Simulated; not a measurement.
## Geometry relaxation, with input and output: ReW₄Si₁₀ (part 2 of 2)

The same run, continued: ReW₄Si₁₀ (defect cell, 15 atoms in the cell); DFT PBE, scalar-relativistic, plane waves, PAW, no spin polarisation; cutoff 420 eV, 8×8×8 k-mesh, Gaussian smearing of 0.1 eV. The structure derives from an entry of the Crystallography Open Database. It belongs to a series of runs on one base structure; here: Re on a W site (a), charge +0, atoms relaxed at the host's cell.

Geometry of the input (Å; fractional positions):
```
-4.8435  -1.6145  3.9334
-1.6145  4.8435  -3.9334
1.6145  -4.8435  -3.9334
Si 0.4000  0.2654  0.4654
Si 1.0000  0.6654  0.6654
Si 0.2000  0.4654  0.0654
Si 0.8000  0.8654  0.2654
Si 0.6000  0.0654  0.8654
Si 0.4000  0.9346  0.1346
Si 0.0000  0.3346  0.3346
Si 0.2000  0.1346  0.7346
Si 0.8000  0.5346  0.9346
Si 0.6000  0.7346  0.5346
Re 0.8000  0.2000  0.6000
W  0.4000  0.6000  0.8000
W  0.6000  0.4000  0.2000
W  0.2000  0.8000  0.4000
W  1.0000  -0.0000  -0.0000
```

### Output, continued
```
  k-point 0: bands = ["-63.6890", "-57.2967", "-57.2913", "-57.2904", "-57.2887", "-25.6617", "-25.6617", "-25.5883", "-21.7389", "-21.7361", "-21.6948", "-21.6913", "-21.6255", "-21.6227", "-21.5901", "-21.5800", "-21.5766", "-21.5760", "-21.5757", "-21.5703", "2.6506", "6.2178", "6.2496", "6.6940", "7.1405", "7.3020", "7.4915", "7.5059", "7.5720", "9.1017", "9.5801", "9.6662", "9.9001", "10.0817", "11.9954", "12.3224", "12.4685", "12.7923", "13.0511", "13.1881", "13.2254", "13.4003", "13.4600", "13.5833", "13.6482", "13.7935", "13.8682", "13.9362", "14.0541", "14.1078", "14.2333", "14.7959", "15.2891", "15.6849", "16.4208", "17.0439", "17.5697", "17.6988", "17.9166", "18.0578", "18.1842", "18.4636", "18.6085", "18.6314", "18.9889", "19.1332", "19.2008", "19.3603", "19.4031", "19.7815", "19.8474"]
  k-point 1: bands = ["-63.6890", "-57.2963", "-57.2921", "-57.2905", "-57.2882", "-25.6617", "-25.6617", "-25.5883", "-21.7403", "-21.7321", "-21.6979", "-21.6877", "-21.6278", "-21.6270", "-21.5905", "-21.5819", "-21.5760", "-21.5756", "-21.5733", "-21.5679", "2.9268", "5.4762", "6.0470", "6.3823", "6.9767", "7.1780", "7.7143", "7.8563", "7.9038", "9.1953", "9.6258", "10.1075", "10.1617", "10.8678", "11.3097", "12.2226", "12.4647", "12.6201", "12.7221", "12.8871", "13.2171", "13.4071", "13.5217", "13.6725", "13.6940", "13.8179", "13.9556", "13.9852", "14.0260", "14.1806", "14.1939", "14.8489", "15.1834", "15.6335", "15.9220", "17.1297", "17.2219", "17.4701", "17.6858", "18.1378", "18.3152", "18.5204", "18.5647", "18.8126", "19.0473", "19.3362", "19.5571", "19.5949", "19.6328", "19.6935", "20.3671"]
  k-point 2: bands = ["-63.6890", "-57.2958", "-57.2929", "-57.2906", "-57.2878", "-25.6617", "-25.6617", "-25.5883", "-21.7414", "-21.7286", "-21.6988", "-21.6856", "-21.6335", "-21.6284", "-21.5910", "-21.5835", "-21.5757", "-21.5753", "-21.5703", "-21.5664", "3.3742", "4.6946", "5.9134", "6.1304", "6.8309", "7.1266", "7.9505", "8.1864", "8.2407", "8.7382", "10.1942", "10.4200", "10.7352", "10.7810", "11.6277", "11.7191", "12.2282", "12.3863", "12.7177", "13.0259", "13.2677", "13.3953", "13.5292", "13.6191", "13.7128", "13.7713", "13.8052", "13.8637", "13.9717", "14.1414", "14.2482", "14.4510", "15.3174", "15.4980", "15.5455", "16.9337", "17.2884", "17.4603", "17.8360", "18.2302", "18.5281", "18.6694", "18.8016", "18.8687", "18.9660", "19.3534", "19.6152", "19.8303", "19.9743", "20.2405", "20.3551"]
  k-point 75: bands = ["-63.6890", "-57.2969", "-57.2902", "-57.2902", "-57.2899", "-25.6617", "-25.6617", "-25.5883", "-21.7391", "-21.7370", "-21.6936", "-21.6936", "-21.6219", "-21.6199", "-21.6016", "-21.5785", "-21.5785", "-21.5717", "-21.5717", "-21.5713", "4.4390", "5.3765", "5.4059", "5.4059", "5.4344", "5.8818", "8.7171", "8.7171", "8.7586", "8.7677", "10.4043", "10.4704", "10.5057", "10.5057", "12.3238", "12.3477", "12.3781", "12.3781", "12.6662", "13.0107", "13.1075", "13.1075", "13.1651", "13.7462", "13.7998", "13.9308", "13.9308", "13.9678", "14.1835", "14.2121", "14.2121", "14.2413", "15.2351", "15.2351", "16.2303", "16.2303", "16.9913", "18.4049", "18.6917", "18.6917", "18.8048", "18.8755", "19.0073", "19.1399", "19.1399", "19.1488", "19.1983", "19.2628", "19.2628", "20.0486", "20.7143"]
--- Relaxed structure (4 steps of the walk, 4 accepted, 0 SCFs on fresh bases) ---
  F+E_penalty+E_count = -58770.33959436 eV   max|allowed force component| = 1.476e-2 eV/Å
  atoms:
    - { symbol: Si, position: [0.39963262520030524, 0.2656409299798435, 0.465390056548627] }
    - { symbol: Si, position: [1.0002508734312165, 0.6660083047795382, 0.6656409299798435] }
    - { symbol: Si, position: [0.2003673747996948, 0.4657574313483218, 0.0660083047795383] }
    - { symbol: Si, position: [0.8, 0.8658314478163691, 0.26583144781636925] }
    - { symbol: Si, position: [0.5997491265687833, 0.06539005654862695, 0.8657574313483216] }
    - { symbol: Si, position: [0.3996326252003052, 0.9342425686516782, 0.13399169522046173] }
    - { symbol: Si, position: [0.0002508734312165498, 0.33460994345137307, 0.33424256865167834] }
    - { symbol: Si, position: [0.20036737479969474, 0.13435907002015648, 0.7346099434513731] }
    - { symbol: Si, position: [0.8, 0.5341685521836308, 0.9341685521836307] }
    - { symbol: Si, position: [0.5997491265687833, 0.7339916952204617, 0.5343590700201565] }
    - { symbol: Re, position: [0.7999999999999999, 0.19999999999999998, 0.5999999999999999] }
    - { symbol: W, position: [0.39931380485034373, 0.5987346733172498, 0.800579131533094] }
    - { symbol: W, position: [0.6018444582158441, 0.4005791315330938, 0.20126532668275018] }
    - { symbol: W, position: [0.2006861951496563, 0.8012653266827503, 0.39942086846690616] }
    - { symbol: W, position: [0.9981555417841558, -0.0005791315330940794, -0.0012653266827503673] }
```

### Trajectory as extended XYZ (Å, eV, eV/Å), 4 frames, from step=1 to step=4
```
15
Lattice="-4.8435 -1.6145 3.9334 -1.6145 4.8435 -3.9334 1.6145 -4.8435 -3.9334" Properties=species:S:1:pos:R:3:forces:R:3 step=1 energy=-58770.33513
Si   -1.6145   -1.6145   -1.3014    0.0197   0.0044  -0.0616
Si   -4.8435   -1.6145   -1.3014   -0.0044   0.0197  -0.0616
Si   -1.6145    1.6145   -1.3014   -0.0197  -0.0044  -0.0616
Si   -4.8435    1.6145   -1.3014    0.0000   0.0000  -0.0452
Si   -1.6145   -4.8435   -1.3014    0.0044  -0.0197  -0.0616
Si   -3.2290    3.2290   -2.6320    0.0197   0.0044   0.0616
Si    0.0000    0.0000   -2.6320   -0.0044   0.0197   0.0616
Si    0.0000   -3.2290   -2.6320   -0.0197  -0.0044   0.0616
Si   -3.2290   -3.2290   -2.6320    0.0000   0.0000   0.0452
Si   -3.2290    0.0000   -2.6320    0.0044  -0.0197   0.0616
Re   -3.2290   -3.2290    0.0000    0.0000   0.0000   0.0000
W    -1.6145   -1.6145   -3.9334    0.0940  -0.1539   0.0000
W    -3.2290    0.0000    0.0000   -0.1539  -0.0940   0.0000
W    -1.6145    1.6145   -3.9334   -0.0940   0.1539   0.0000
W    -4.8435   -1.6145    3.9334    0.1539   0.0940   0.0000
15
Lattice="-4.8435 -1.6145 3.9334 -1.6145 4.8435 -3.9334 1.6145 -4.8435 -3.9334" Properties=species:S:1:pos:R:3:forces:R:3 step=2 energy=-58770.33675
Si   -1.6127   -1.6099   -1.3036   -0.0104  -0.0363  -0.0003
Si   -4.8481   -1.6127   -1.3036    0.0363  -0.0104  -0.0003
Si   -1.6163    1.6099   -1.3036    0.0104   0.0363  -0.0003
Si   -4.8435    1.6145   -1.3057    0.0000   0.0000  -0.0358
Si   -1.6099   -4.8453   -1.3036   -0.0363   0.0104  -0.0003
Si   -3.2272    3.2336   -2.6298   -0.0104  -0.0363   0.0003
Si   -0.0046    0.0018   -2.6298    0.0363  -0.0104   0.0003
Si   -0.0018   -3.2336   -2.6298    0.0104   0.0363   0.0003
Si   -3.2290   -3.2290   -2.6277    0.0000   0.0000   0.0358
Si   -3.2244   -0.0018   -2.6298   -0.0363   0.0104   0.0003
Re   -3.2290   -3.2290    0.0000    0.0000   0.0000   0.0000
W    -1.6058   -1.6297   -3.9334   -0.0274   0.1493   0.0000
W    -3.2442   -0.0087    0.0000    0.1493   0.0274   0.0000
W    -1.6232    1.6297   -3.9334    0.0274  -0.1493   0.0000
W    -4.8283   -1.6058    3.9334   -0.1493  -0.0274   0.0000
15
Lattice="-4.8435 -1.6145 3.9334 -1.6145 4.8435 -3.9334 1.6145 -4.8435 -3.9334" Properties=species:S:1:pos:R:3:forces:R:3 step=3 energy=-58770.33959
Si   -1.6131   -1.6127   -1.3035    0.0015  -0.0087  -0.0113
Si   -4.8453   -1.6131   -1.3035    0.0087   0.0015  -0.0113
Si   -1.6159    1.6127   -1.3035   -0.0015   0.0087  -0.0113
Si   -4.8435    1.6145   -1.3046    0.0000   0.0000  -0.0148
Si   -1.6127   -4.8449   -1.3035   -0.0087  -0.0015  -0.0113
Si   -3.2276    3.2308   -2.6299    0.0015  -0.0087   0.0113
Si   -0.0018    0.0014   -2.6299    0.0087   0.0015   0.0113
Si   -0.0014   -3.2308   -2.6299   -0.0015   0.0087   0.0113
Si   -3.2290   -3.2290   -2.6288    0.0000   0.0000   0.0148
Si   -3.2272   -0.0014   -2.6299   -0.0087  -0.0015   0.0113
Re   -3.2290   -3.2290    0.0000    0.0000   0.0000   0.0000
W    -1.6082   -1.6223   -3.9334    0.0020   0.0035   0.0000
W    -3.2368   -0.0063    0.0000    0.0035  -0.0020   0.0000
W    -1.6208    1.6223   -3.9334   -0.0020  -0.0035   0.0000
W    -4.8357   -1.6082    3.9334   -0.0035   0.0020   0.0000
15
Lattice="-4.8435 -1.6145 3.9334 -1.6145 4.8435 -3.9334 1.6145 -4.8435 -3.9334" Properties=species:S:1:pos:R:3:forces:R:3 step=4 energy=-58770.33959
Si   -1.6131   -1.6127   -1.3035    0.0015  -0.0087  -0.0113
Si   -4.8453   -1.6131   -1.3035    0.0087   0.0015  -0.0113
Si   -1.6159    1.6127   -1.3035   -0.0015   0.0087  -0.0113
Si   -4.8435    1.6145   -1.3046    0.0000   0.0000  -0.0148
Si   -1.6127   -4.8449   -1.3035   -0.0087  -0.0015  -0.0113
Si   -3.2276    3.2308   -2.6299    0.0015  -0.0087   0.0113
Si   -0.0018    0.0014   -2.6299    0.0087   0.0015   0.0113
Si   -0.0014   -3.2308   -2.6299   -0.0015   0.0087   0.0113
Si   -3.2290   -3.2290   -2.6288    0.0000   0.0000   0.0148
Si   -3.2272   -0.0014   -2.6299   -0.0087  -0.0015   0.0113
Re   -3.2290   -3.2290    0.0000    0.0000   0.0000   0.0000
W    -1.6082   -1.6223   -3.9334    0.0020   0.0035   0.0000
W    -3.2368   -0.0063    0.0000    0.0035  -0.0020   0.0000
W    -1.6208    1.6223   -3.9334   -0.0020  -0.0035   0.0000
W    -4.8357   -1.6082    3.9334   -0.0035   0.0020   0.0000
```

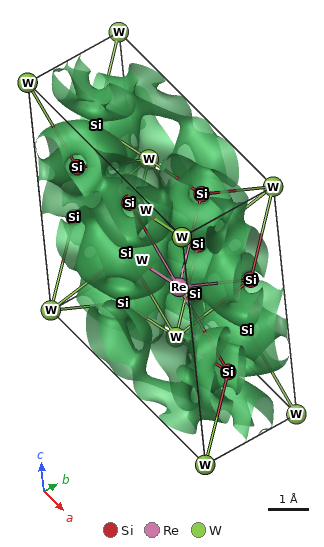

*Isosurface of the electron localisation function at 0.55 (green), seen slightly off an axis. Only the valence region is drawn (cores and ρ < 0.01 e/Å³ removed). Sticks mark near contacts. The outline is the calculation cell.*

Values along some short contacts: Si–W (2.62 Å): the ELF is about 0.50 at the midpoint. Re–Si (2.63 Å): the ELF is about 0.45 at the midpoint. In a PAW calculation such maps are meaningful between the atoms, not at the nuclei.

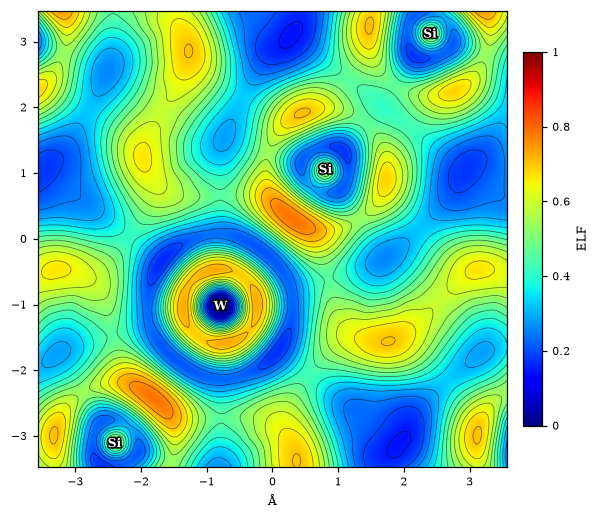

*ELF on the (100) plane of the calculation cell.*

The section cuts through Si and W sites. Si–W (2.63 Å): the ELF is about 0.45 at the midpoint. The strong features right at W lie inside the PAW spheres (semicore, d or f shells) and say nothing about bonding.

### Results in brief

| quantity | value |
| --- | --- |
| outcome | converged |
| electrons treated | 111 |
| free energy | −58770.3396 eV |
| Fermi energy | 16.812 eV |
| gap on the k-point mesh | none (metallic) |
| final volume | 205.06 Å³ |
| largest force (length of the vector) at the end | 0.015 eV/Å |
| hardware | 4 threads of Arm Neoverse V2, 24 GiB of memory available, shared host |
| wall time | 70 s (CPU time 4.6 min) |
| peak memory | 1.2 GiB |

### Remarks

Spin–orbit coupling is left out, which matters for Re and W.
